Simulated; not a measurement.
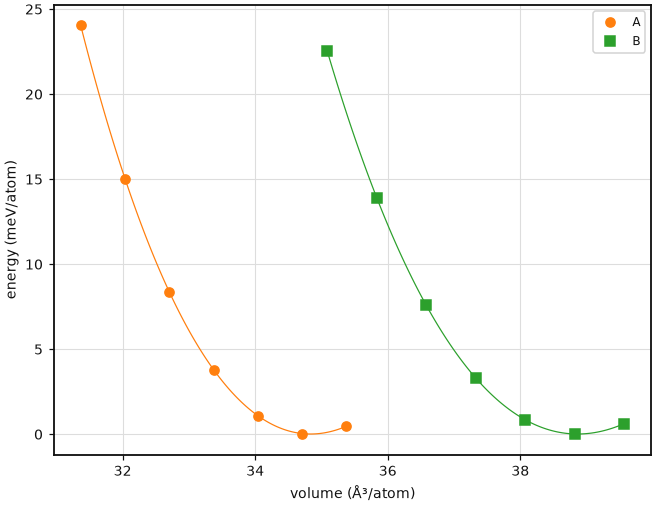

The figure compares two calculations of the energy against volume, each curve from its own zero. The first is for TlBr, space group Fm-3m (No. 225).

The cell holds 2 atoms.

How it was computed, with an electronic-structure code: plane-wave DFT, no spin polarisation; energies at scaled volumes of the given cell, shape and fractions fixed, counted from the fit's minimum, third-order Birch-Murnaghan fit. Level: PBE.

- k mesh: 7×7×7
- occupations: Fermi–Dirac
- smearing width: 0.05 eV
- potentials: built-in PAW
- wave cutoff: 420 eV
- density cutoff: 1680 eV

In the second, Br is replaced by Cl on all its sites, which gives TlCl in the same structure.

Which of A and B is the second calculation, and what did the change do?

Answer. A. The equilibrium volume falls from 38.87 to 34.84 Å³/atom (−10 %) and the bulk modulus rises from 16.0 to 18.1 GPa (+13 %).

For both, limits of the calculation: spin-orbit coupling left out, heavy elements.

V0 and the bulk modulus come from third-order Birch–Murnaghan fits.

Run times: of two timed runs behind this (PBE equation of state; inputs of 2 atoms), the shorter needed 5.8 s of wall time and the longer 6.5 s, on 2 threads of Arm Neoverse V1. The hosts were shared, and the program was a development build.
